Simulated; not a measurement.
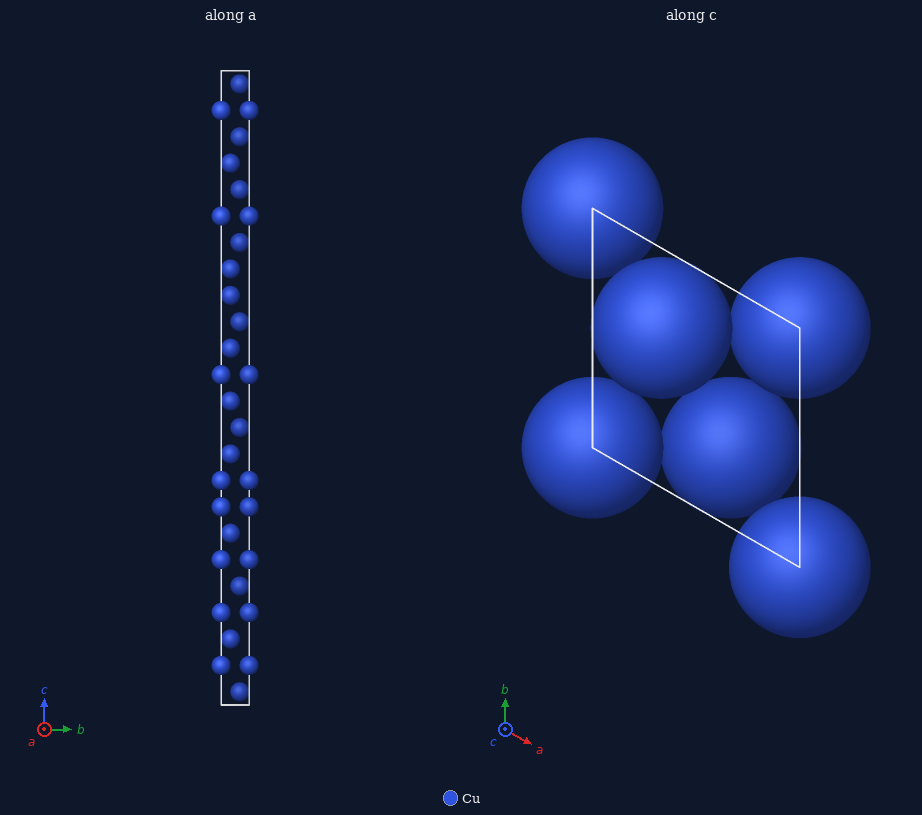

Shown here is a spheres-only view of the crystal, taken along the a axis and along the c axis. Thin lines show the conventional unit cell, with boundary atoms drawn in all their periodic places.

Cu, space group R3m (No. 160), a = 2.52 Å, b = 2.52 Å, c = 49.41 Å, α = 90.00°, β = 90.00°, γ = 120.00°.

Calculation details: DFT PBEsol, scalar-relativistic, plane waves, PAW; wavefunction cutoff 420 eV, k-points about 0.14 Å⁻¹ apart, Gaussian smearing of 0.15 eV, no spin polarisation.

Question: Predict the gap.

Answer: No gap: in this calculation bands cross the Fermi level.

Question: Would the cell expand or shrink if it could?

Answer: The computed pressure is 3.1 GPa (compressed: it would expand). The stress isn't hydrostatic: its largest component is 11.9 GPa in size.

The cell started as a structure listed in the Materials Project. The cell was then strained or its atoms displaced on purpose. A calculation with the program used it as input.

At this level of theory the run's own cell isn't at rest (forces up to 2.9 eV/Å), so its distances can differ from those at equilibrium, the more so the softer the solid.

Time and hardware: a run of the PBEsol single point behind this (8 atoms in its input) needed 2.2 min of wall time on 2 threads of Arm Neoverse V2, with a peak memory of 2.1 GiB. The command was `dft run input.yaml --threads 2 --pin off --max-ram 5120MiB --backend cpu --events-out ev --progress --plain --runs-dir out`. The host was shared, so the time is rough. The program was a development build.
